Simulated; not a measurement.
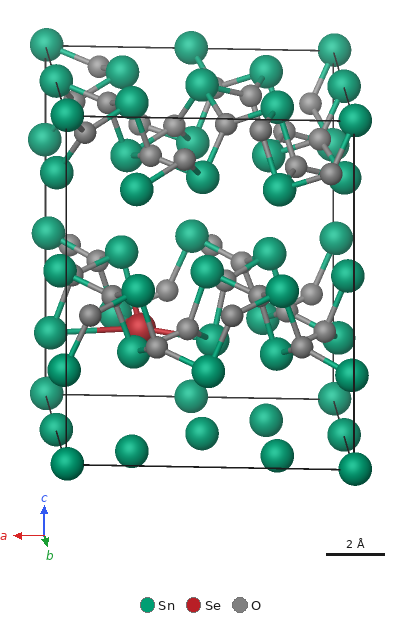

*The structure as given in the input (ball-and-stick view of the cell of the calculation, seen at an oblique angle). An atom can appear more than once, as a periodic image.*

Single-point calculation of Sn$_{32}$SeO$_{31}$ (charge −1) (part 1 of 2)

System: Sn$_{32}$SeO$_{31}$ (defect cell, 64 atoms in the cell, total charge −1).
Method: DFT PBE, scalar-relativistic, plane waves, PAW, spin-polarised.

The structure derives from an entry of the Crystallography Open Database.

Input:
```yaml
crystal:
  lattice:
    - [-10.0, 0.0, 0.0]
    - [0.0, -11.44, 0.0]
    - [0.0, 5.72, 11.12]
  atoms:
    - { symbol: Sn, position: [-0.005773985, -0.0195882474, -0.0015975878] }
    - { symbol: Sn, position: [-0.003725092, 0.4734618225, -0.0058230603] }
    - { symbol: Sn, position: [0.7522912724, 0.7306846449, -0.0123476424] }
    - { symbol: Sn, position: [0.7489144351, 0.2314920429, -0.0255259981] }
    - { symbol: Sn, position: [0.4937747943, 0.5265327199, 0.0011263776] }
    - { symbol: Sn, position: [0.4954809965, 0.0281611333, 0.0071512896] }
    - { symbol: Sn, position: [0.2520211836, 0.2646619539, -0.0101471778] }
    - { symbol: Sn, position: [0.2492994767, 0.7627891018, -0.0112421071] }
    - { symbol: Sn, position: [0.0041260665, 0.2034675846, 0.5031923597] }
    - { symbol: Sn, position: [0.0005648108, 0.7132981681, 0.4982477002] }
    - { symbol: Sn, position: [0.7462023104, -0.0459019342, 0.4935435429] }
    - { symbol: Sn, position: [0.7687172372, 0.4605086364, 0.504297395], spin: 0.5 }
    - { symbol: Sn, position: [0.4894973448, 0.7208954959, 0.5047053392] }
    - { symbol: Sn, position: [0.5055713685, 0.2053435853, 0.5025034702] }
    - { symbol: Sn, position: [0.2537512484, 0.4571885546, 0.5066584895] }
    - { symbol: Sn, position: [0.2467642481, -0.0316683972, 0.502298488] }
    - { symbol: Sn, position: [0.7673314658, 0.1283787464, 0.260946011], spin: 0.5 }
    - { symbol: Sn, position: [0.7398779567, 0.6533625865, 0.257385196] }
    - { symbol: Sn, position: [0.4994681082, 0.9102214797, 0.2567402115] }
    - { symbol: Sn, position: [0.4507304923, 0.4425497469, 0.2527514774] }
    - { symbol: Sn, position: [0.2452262623, 0.6723111632, 0.2625640048] }
    - { symbol: Sn, position: [0.2560073619, 0.1630912712, 0.2620728285] }
    - { symbol: Sn, position: [0.0109704958, 0.410062937, 0.2592179746] }
    - { symbol: Sn, position: [0.000575488, 0.9119949656, 0.2532540336] }
    - { symbol: Sn, position: [0.745492659, 0.4046567248, 0.7703449143] }
    - { symbol: Sn, position: [0.747367534, 0.9009579336, 0.7730361896] }
    - { symbol: Sn, position: [0.4990505674, 0.1536888573, 0.7595922562] }
    - { symbol: Sn, position: [0.5006262694, 0.6588138924, 0.7627138288] }
    - { symbol: Sn, position: [0.2493705484, 0.8719970044, 0.7738397373] }
    - { symbol: Sn, position: [0.2506618247, 0.3688249522, 0.7703300379] }
    - { symbol: Sn, position: [0.0041835427, 0.606300141, 0.7580819663] }
    - { symbol: Sn, position: [0.0097017734, 0.1022430067, 0.7509417268] }
    - { symbol: Se, position: [0.6952583692, 0.3592303424, 0.2669865717], spin: 0.5 }
    - { symbol: O, position: [0.6739626168, 0.8517215807, 0.3114739628] }
    - { symbol: O, position: [0.4242241865, 0.0116070231, 0.43788201] }
    - { symbol: O, position: [0.4127311868, 0.5264984366, 0.4411671303] }
    - { symbol: O, position: [0.1706185838, 0.864157194, 0.3218570713] }
    - { symbol: O, position: [0.186379704, 0.3591689851, 0.3227696246] }
    - { symbol: O, position: [0.9435858216, 0.5154650518, 0.4466651991] }
    - { symbol: O, position: [0.9168919844, 0.0127230029, 0.4316181433] }
    - { symbol: O, position: [0.9200145578, 0.2719546135, 0.8957198305] }
    - { symbol: O, position: [0.9181753976, 0.7760721493, 0.90840589] }
    - { symbol: O, position: [0.6795642626, 0.0912365155, 0.7975150092] }
    - { symbol: O, position: [0.677165904, 0.6004275799, 0.8105065481] }
    - { symbol: O, position: [0.3178811027, 0.9206148096, 0.9530023687] }
    - { symbol: O, position: [0.3168645463, 0.4205711011, 0.950964017] }
    - { symbol: O, position: [0.0822276017, 0.4917105188, 0.8445266803] }
    - { symbol: O, position: [0.0785002561, -0.0087471946, 0.8456463812] }
    - { symbol: O, position: [0.8373995813, 0.263014194, 0.4379559217], spin: 0.5 }
    - { symbol: O, position: [0.8213483284, 0.7596023051, 0.437283422] }
    - { symbol: O, position: [0.5844578988, 0.1021352899, 0.3244140762] }
    - { symbol: O, position: [0.5512722362, 0.6276914891, 0.3206699513] }
    - { symbol: O, position: [0.3120494832, 0.7731125482, 0.4481160695] }
    - { symbol: O, position: [0.3364624987, 0.2640971068, 0.4410554522] }
    - { symbol: O, position: [0.0737232107, 0.61004132, 0.3170142868] }
    - { symbol: O, position: [0.0830084917, 0.1076866188, 0.3225785384] }
    - { symbol: O, position: [0.5778298202, 0.3593030616, 0.8487015545] }
    - { symbol: O, position: [0.5785776244, 0.8606824364, 0.8534099193] }
    - { symbol: O, position: [0.4226809308, 0.1431659611, 0.9164771245] }
    - { symbol: O, position: [0.4178891713, 0.640218983, 0.9125165935] }
    - { symbol: O, position: [0.1805082251, 0.7143442899, 0.8088651136] }
    - { symbol: O, position: [0.184846787, 0.2117086996, 0.8084812407] }
    - { symbol: O, position: [0.820913219, 0.5354425746, 0.946445006] }
    - { symbol: O, position: [0.8167530042, 0.0389036177, 0.9500895708] }
magnetization:
  spin_polarized: true
total_charge: -1
basis:
  ecutwfc: 420
  fft_grid_basis: typed
kpoints:
  mp_grid: { grid: [1, 1, 1] }
hamiltonian:
  xc: pbe
  pseudopotentials: { kind: paw }
scf:
  occupations: { method: gaussian, width: 0.05 }
output:
  forces: true
  stress: false
  eigenvalues: true
  bader: true
  write_density: true
  volumetric_format: npy
  populations: true
```

Run on 8 threads of Arm Neoverse V1, 24 GiB of memory available, shared host.

Launched with:
```bash
dft run input.yaml --threads 8 --pin off --max-ram 16384MiB --backend cpu --events-out ev --progress --plain --runs-dir out
```

Output:
```
Engine: dft, aarch64-unknown-linux-gnu
Pseudopotentials: kind: paw
Pseudopotential: Sn, paw, valence charge 14, recommended cutoff 420 eV (normal), Sn.paw
Pseudopotential: Se, paw, valence charge 16, recommended cutoff 420 eV (normal), Se.paw
Pseudopotential: O, paw, valence charge 6, recommended cutoff 420 eV (normal), O.paw
Functional definition: PBE
  parameter kappa = 0.804
  parameter beta = 0.06672455060314922
  exchange = pbe_x(kappa = kappa, mu = beta*pi^2/3)
  correlation = pbe_c(beta = beta)
Crystal: 64 atoms, lattice volume = 1272.128 Å³
Basis set: ecut = 420 eV, 24819 PW (Γ), exchange–correlation on 144×160×180 points (8 copies of the dense FFT grid, shifted against one another)
Bands: 392, of which v1, the nominal top of the filled ones, is band 326 counted from 1 (325 counted from 0)
Symmetry: 1 space group operations
Space group: P1 (ITA 1), of the structure as read, at distance tolerance 1.1e-4 Å
Magnetic group: BNS 1.1 (UNI 1), of the structure as read, at distance tolerance 1.1e-4 Å
k-points: 1
Non-local potential: Sn, projectors of the file, l = 0: 2, l = 1: 2, l = 2: 2, l = 3: 2
Non-local potential: Se, projectors of the file, l = 0: 2, l = 1: 2, l = 2: 3, l = 3: 1
Non-local potential: O, projectors of the file, l = 0: 2, l = 1: 2, l = 2: 1
PAW form: soft (Blöchl's): semilocal exchange-correlation on the pseudo side does not see the compensation charge
PAW one-centre angular grid: Sn, 590 points (default); XC on 64 Gauss nodes
PAW one-centre angular grid: Se, 590 points (default); XC on 64 Gauss nodes
PAW one-centre angular grid: O, 110 points (default); XC on 64 Gauss nodes
Initial density: superposition of atomic densities (chi_scale 0.1, normalization cell, long waves kept (reshape's long-wave potential 0.31 eV rms))
Starting moments: Σ|m| = 2 μB on 4 of 64 sites
Initial wavefunctions: pseudopotential atomic-orbital guess
Functional: x = pbe(κ = 0.804, μ = 0.2195149727645171), c = pbe(β = 0.06672455060314922)
SCF iter   1: F=—  HF=-215833.491572 eV  |F-HF|=—  |Δ(HF+E_count)|=         —  Δρ=2.45e-2 (↑2.45e-2 ↓2.44e-2)  dr2=3.48e1  dr2_m=8.34e-1  M=0.203 μB ∫|m|=0.339 μB  β_m=0.30  ethr=3.10e-3  ⟨swp⟩=6.0  Hψ=3320  notcnv=0  defer=32
preconditioner: auto → Kerker (q_TF=auto, 2.440 Å⁻¹)  [metal: Δε(μ)=0.018 eV  Ē_g=18.019 eV  σ=0.050 eV  W_gap=0.20  n_scr=306 (ndim 8)  ℏωp=26.4 eV  f_vac=0.003  D(μ)=21.83/eV (n_scr^D=124)]
spin=Collinear: Kerker preconditioning applied to the charge; magnetization (m = ρ↑ − ρ↓) channel mixes plain (no charge-response kernel on spin).
SCF iter   2: F=—  HF=-215829.800499 eV  |F-HF|=—  |Δ(HF+E_count)|=    3.69e0  Δρ=1.73e-2 (↑1.73e-2 ↓1.72e-2)  dr2=2.02e1  dr2_m=4.23e-1  M=0.190 μB ∫|m|=0.299 μB  β_m=0.30  ethr=3.10e-3  ⟨swp⟩=2.0  Hψ=920  notcnv=0  defer=114
SCF iter   3: F=—  HF=-215825.464167 eV  |F-HF|=—  |Δ(HF+E_count)|=    4.34e0  Δρ=6.95e-3 (↑6.87e-3 ↓6.95e-3)  dr2=2.77e0  dr2_m=2.15e-1  M=0.178 μB ∫|m|=0.265 μB  β_m=0.30  ethr=3.10e-3  ⟨swp⟩=4.0  Hψ=1294  notcnv=0  defer=114
SCF iter   4: F=—  HF=-215824.952841 eV  |F-HF|=—  |Δ(HF+E_count)|=   5.11e-1  Δρ=4.56e-3 (↑4.51e-3 ↓4.56e-3)  dr2=1.02e0  dr2_m=1.10e-1  M=0.173 μB ∫|m|=0.244 μB  β_m=0.30  ethr=4.25e-4  ⟨swp⟩=3.0  Hψ=1561  notcnv=0  defer=114
SCF iter   5: F=—  HF=-215824.883814 eV  |F-HF|=—  |Δ(HF+E_count)|=   6.90e-2  Δρ=3.11e-3 (↑2.94e-3 ↓3.11e-3)  dr2=4.09e-1  dr2_m=5.69e-2  M=0.169 μB ∫|m|=0.228 μB  β_m=0.30  ethr=1.57e-4  ⟨swp⟩=3.0  Hψ=1260  notcnv=0  defer=114
SCF iter   6: F=—  HF=-215824.869956 eV  |F-HF|=—  |Δ(HF+E_count)|=   1.39e-2  Δρ=2.09e-3 (↑1.86e-3 ↓2.09e-3)  dr2=8.76e-2  dr2_m=2.96e-2  M=0.166 μB ∫|m|=0.216 μB  β_m=0.30  ethr=6.28e-5  ⟨swp⟩=4.0  Hψ=1333  notcnv=0  defer=114
SCF iter   7: F=—  HF=-215824.867043 eV  |F-HF|=—  |Δ(HF+E_count)|=   2.91e-3  Δρ=1.29e-3 (↑1.26e-3 ↓1.29e-3)  dr2=2.50e-2  dr2_m=1.56e-2  M=0.166 μB ∫|m|=0.209 μB  β_m=0.30  ethr=1.35e-5  ⟨swp⟩=2.0  Hψ=1330  notcnv=0  defer=114
Mixer restart at iter 7: flushing history
spin-set hold released at iteration 7 (site moments contracting): the magnetisation degrees of freedom join the quasi-Newton model from the next iteration; the mixer history was flushed
SCF iter   8: F=—  HF=-215824.871212 eV  |F-HF|=—  |Δ(HF+E_count)|=   4.17e-3  Δρ=9.46e-4 (↑9.37e-4 ↓9.46e-4)  dr2=1.99e-2  dr2_m=8.25e-3  M=0.168 μB ∫|m|=0.205 μB  β_m=0.65  ethr=3.84e-6  ⟨swp⟩=1.0  Hψ=670  notcnv=0  defer=114
SCF iter   9: F=—  HF=-215824.877115 eV  |F-HF|=—  |Δ(HF+E_count)|=   5.90e-3  Δρ=1.82e-4 (↑1.78e-4 ↓1.82e-4)  dr2=7.60e-3  dr2_m=8.78e-5  M=0.181 μB ∫|m|=0.205 μB  β_m=0.72  ethr=3.06e-6  ⟨swp⟩=2.0  Hψ=970  notcnv=0  defer=114
SCF iter  10: F=—  HF=-215824.877106 eV  |F-HF|=—  |Δ(HF+E_count)|=   8.28e-6  Δρ=1.19e-4 (↑1.19e-4 ↓1.11e-4)  dr2=4.40e-3  dr2_m=1.52e-5  M=0.194 μB ∫|m|=0.217 μB  β_m=0.82  ethr=1.17e-6  ⟨swp⟩=2.0  Hψ=844  notcnv=0  defer=114
SCF iter  11: F=—  HF=-215824.876631 eV  |F-HF|=—  |Δ(HF+E_count)|=   4.75e-4  Δρ=7.66e-5 (↑7.66e-5 ↓7.18e-5)  dr2=9.46e-4  dr2_m=1.85e-5  M=0.226 μB ∫|m|=0.254 μB  β_m=0.84  ethr=6.76e-7  ⟨swp⟩=2.0  Hψ=916  notcnv=0  defer=114
SCF iter  12: F=—  HF=-215824.876507 eV  |F-HF|=—  |Δ(HF+E_count)|=   1.24e-4  Δρ=5.50e-5 (↑5.40e-5 ↓5.50e-5)  dr2=3.01e-4  dr2_m=9.14e-6  M=0.250 μB ∫|m|=0.280 μB  β_m=0.88  ethr=1.45e-7  ⟨swp⟩=2.0  Hψ=918  notcnv=0  defer=114
SCF iter  13: F=—  HF=-215824.876506 eV  |F-HF|=—  |Δ(HF+E_count)|=   4.81e-7  Δρ=4.27e-5 (↑4.11e-5 ↓4.27e-5)  dr2=1.29e-4  dr2_m=2.27e-6  M=0.272 μB ∫|m|=0.304 μB  β_m=0.80  ethr=4.63e-8  ⟨swp⟩=2.0  Hψ=1322  notcnv=0  defer=114
SCF iter  14: F=—  HF=-215824.876531 eV  |F-HF|=—  |Δ(HF+E_count)|=   2.48e-5  Δρ=1.67e-5 (↑1.67e-5 ↓1.66e-5)  dr2=2.46e-5  dr2_m=2.18e-6  M=0.296 μB ∫|m|=0.331 μB  β_m=0.90  ethr=1.99e-8  ⟨swp⟩=2.0  Hψ=970  notcnv=0  defer=114
SCF iter  15: F=—  HF=-215824.876771 eV  |F-HF|=—  |Δ(HF+E_count)|=   2.40e-4  Δρ=1.48e-5 (↑1.41e-5 ↓1.48e-5)  dr2=8.39e-6  dr2_m=2.08e-6  M=0.325 μB ∫|m|=0.364 μB  β_m=0.95  ethr=3.78e-9  ⟨swp⟩=2.0  Hψ=1436  notcnv=0  defer=114
SCF iter  16: F=—  HF=-215824.876813 eV  |F-HF|=—  |Δ(HF+E_count)|=   4.21e-5  Δρ=1.49e-5 (↑1.49e-5 ↓1.37e-5)  dr2=2.75e-6  dr2_m=1.96e-6  M=0.366 μB ∫|m|=0.411 μB  β_m=0.98  ethr=1.29e-9  ⟨swp⟩=3.0  Hψ=1532  notcnv=0  defer=114
SCF iter  17: F=—  HF=-215824.876846 eV  |F-HF|=—  |Δ(HF+E_count)|=   3.29e-5  Δρ=1.37e-5 (↑1.34e-5 ↓1.37e-5)  dr2=1.89e-6  dr2_m=1.82e-6  M=0.399 μB ∫|m|=0.448 μB  β_m=0.99  ethr=4.22e-10  ⟨swp⟩=3.0  Hψ=1577  notcnv=0  defer=114
SCF iter  18: F=—  HF=-215824.876862 eV  |F-HF|=—  |Δ(HF+E_count)|=   1.63e-5  Δρ=1.26e-5 (↑1.26e-5 ↓1.18e-5)  dr2=6.46e-7  dr2_m=1.66e-6  M=0.415 μB ∫|m|=0.467 μB  β_m=0.99  ethr=2.90e-10  ⟨swp⟩=3.0  Hψ=1512  notcnv=0  defer=114
SCF iter  19: F=—  HF=-215824.876894 eV  |F-HF|=—  |Δ(HF+E_count)|=   3.23e-5  Δρ=1.09e-5 (↑1.07e-5 ↓1.09e-5)  dr2=4.71e-7  dr2_m=1.27e-6  M=0.449 μB ∫|m|=0.505 μB  β_m=1.00  ethr=9.92e-11  ⟨swp⟩=4.0  Hψ=1584  notcnv=0  defer=114
SCF iter  20: F=—  HF=-215824.876935 eV  |F-HF|=—  |Δ(HF+E_count)|=   4.09e-5  Δρ=7.11e-6 (↑7.11e-6 ↓6.86e-6)  dr2=4.02e-7  dr2_m=5.20e-7  M=0.502 μB ∫|m|=0.567 μB  β_m=1.00  ethr=7.23e-11  ⟨swp⟩=4.0  Hψ=2119  notcnv=0  defer=114
SCF iter  21: F=—  HF=-215824.876954 eV  |F-HF|=—  |Δ(HF+E_count)|=   1.90e-5  Δρ=3.88e-6 (↑3.53e-6 ↓3.88e-6)  dr2=6.15e-7  dr2_m=4.46e-8  M=0.547 μB ∫|m|=0.620 μB  β_m=0.93  ethr=6.18e-11  ⟨swp⟩=4.0  Hψ=2118  notcnv=0  defer=114
SCF iter  22: F=—  HF=-215824.876955 eV  |F-HF|=—  |Δ(HF+E_count)|=   1.17e-6  Δρ=1.43e-6 (↑1.43e-6 ↓1.31e-6)  dr2=1.98e-7  dr2_m=9.89e-9  M=0.566 μB ∫|m|=0.642 μB  β_m=0.93  ethr=6.18e-11  ⟨swp⟩=4.0  Hψ=1584  notcnv=0  defer=114
SCF iter  23: F=—  HF=-215824.876955 eV  |F-HF|=—  |Δ(HF+E_count)|=   1.58e-7  Δρ=1.18e-6 (↑1.09e-6 ↓1.18e-6)  dr2=8.24e-8  dr2_m=9.94e-9  M=0.555 μB ∫|m|=0.629 μB  β_m=0.90  ethr=1.54e-11  ⟨swp⟩=13.0  Hψ=4649  notcnv=0
SCF iter  24: F=-215824.876955 eV  HF=-215824.876955 eV  |F-HF|=5.07e-8  |Δ(HF+E_count)|=   2.71e-7  Δρ=7.05e-7 (↑7.05e-7 ↓7.02e-7)  dr2=5.61e-8  dr2_m=1.82e-11  M=0.562 μB ∫|m|=0.637 μB  ethr=1.27e-11  ⟨swp⟩=6.0  Hψ=2947  notcnv=0
SCF 1 converged in 24 iterations: F = -215824.876955 eV  dr2 = 5.61e-8
  greatest PAW one-centre occupation: 1.000 electrons in one spin orbital (limit 2), on the Se atom at site 32 (counted from 0), in its partial waves of l = 2
```

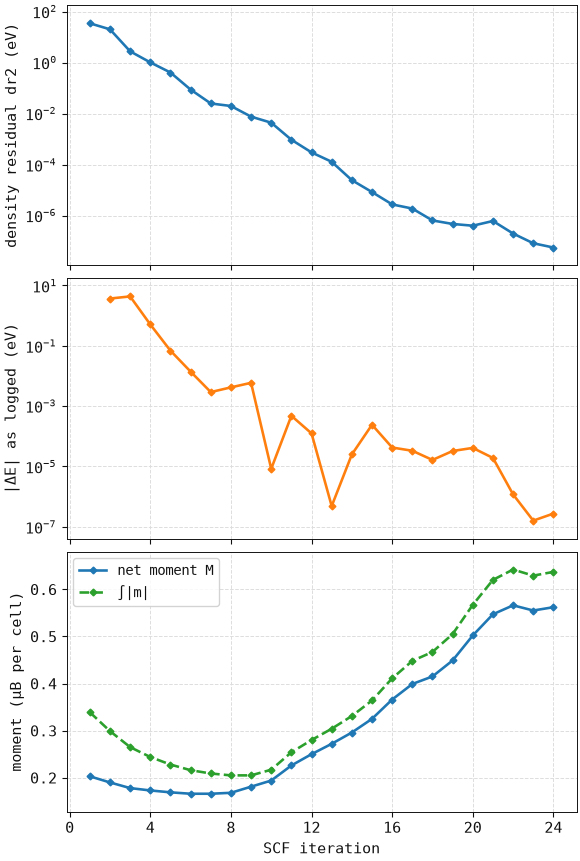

*Convergence of the self-consistent field: density residual dr2, size of the energy change and magnetic moment against the SCF iteration.*

The residual falls almost steadily, with no more than small rises. The net moment goes from 0.2 to 0.6 μB per cell.

```
SCF converged after 24 iterations
Magnetization: 0.5618 μB (325.7809 up, 325.2191 down)
Absolute magnetization: 0.6426 μB (∫|ρ↑−ρ↓|, with the PAW one-centre terms)
Spin contamination: 0.0004 ħ² per cell (⟨S²⟩ above its minimum at these occupations)
Per-site moments (μB) at R_I (Å): [(0.0005192334433298471, 0.8585804671272012), (0.0005571377035420819, 0.8575033170113247), (0.000772741405867998, 0.8725233055565129), (0.00045066257169976533, 0.8778300234913566), (0.000213336804274347, 0.8550796843451302), (0.00025196020955298073, 0.861744081753539), (0.0006140991725992254, 0.8769411827610528), (0.0007445037353327865, 0.8744972559462649), (0.002531481518896321, 0.8670065573767635), (0.0020841392233082305, 0.8694930631623584), (0.0013492659375475584, 0.8690020220879763), (0.001791464817530691, 0.8639945938990792), (0.0015921868303559032, 0.864588426244729), (0.0018013433048342403, 0.8627550160003661), (0.0015626892432769402, 0.8673221453131121), (0.0015629766010925895, 0.8660529704841637), (0.0009337015297567574, 0.8536154377491711), (0.0011853593980377475, 0.8733260039793547), (0.0021591574703755893, 0.8633201945136969), (0.003843004564376629, 0.8796950105113582), (0.0022541550328998234, 0.8609456174662032), (0.0015649323882077272, 0.8658373292370857), (0.0031727808347297988, 0.872189704708846), (0.0021144922457041622, 0.8609711911557332), (0.0008928472853728385, 0.8755762371473164), (0.0005989194851718421, 0.8745684583888796), (0.00047802258973605967, 0.8557567471286464), (0.0004357456235963285, 0.8538989454880207), (0.0007677384040151631, 0.8717828003467734), (0.0005630651822576411, 0.873185789099041), (0.000207985865904736, 0.8575627359050549), (0.00025511874753580423, 0.858277519847162), (0.004929876816463092, 1.097191058441283), (9.526274647361664e-5, 0.8633201945136969), (-0.00044122201510998023, 0.8660529704841637), (-0.000108821398424363, 0.8673221453131121), (0.0016445576526397923, 0.8609711911557332), (0.0008080532100638572, 0.872189704708846), (0.0002839328279826751, 0.8639945938990792), (-0.0001809828827933491, 0.8690020220879763), (0.0009828172895904553, 0.8778300234913566), (-8.366223423077113e-5, 0.8725233055565129), (0.001160997027018509, 0.8557567471286464), (0.0003239775276257989, 0.8538989454880207), (0.0008277679628821473, 0.861744081753539), (0.000656424291886062, 0.8550796843451302), (0.0020379603835346174, 0.873185789099041), (0.00028503720309605, 0.8717828003467734), (0.0011733649026228951, 0.8670065573767635), (0.0006021627362238528, 0.8694930631623584), (0.0013090640493157813, 0.8536154377491711), (-0.0009406819785087912, 0.8733260039793547), (0.00031856579808686985, 0.864588426244729), (-0.00010095363501693061, 0.8627550160003661), (0.0009714276608262192, 0.8609456174662032), (-0.0004344266564501112, 0.8658373292370857), (0.0009255084687988564, 0.8755762371473164), (0.0001343770035036057, 0.8745684583888796), (0.004148343290560175, 0.8769411827610528), (0.0020535368143725957, 0.8744972559462649), (0.0011634952457755495, 0.8575627359050549), (0.0005717736589543865, 0.858277519847162), (0.001011563229860985, 0.8575033170113247), (0.0016677378145290623, 0.8585804671272012)]
Free energy (F): -215824.876955 eV
Harris-Foulkes:  -215824.876955 eV  (|F-HF|=5.07e-8)
Internal energy: -215824.856066 eV  (E = F + TS)
E sigma→0 (E₀):  -215824.866511 eV
Entropy (-TS):   -0.020889 eV (-0.326 meV/atom)
Fermi energy:    8.935549 eV
```

The run behind this (64 atoms in its input) took 2.1 min (wall time) on 8 threads of Arm Neoverse V1. The machine was shared with other jobs. The program was a development build.
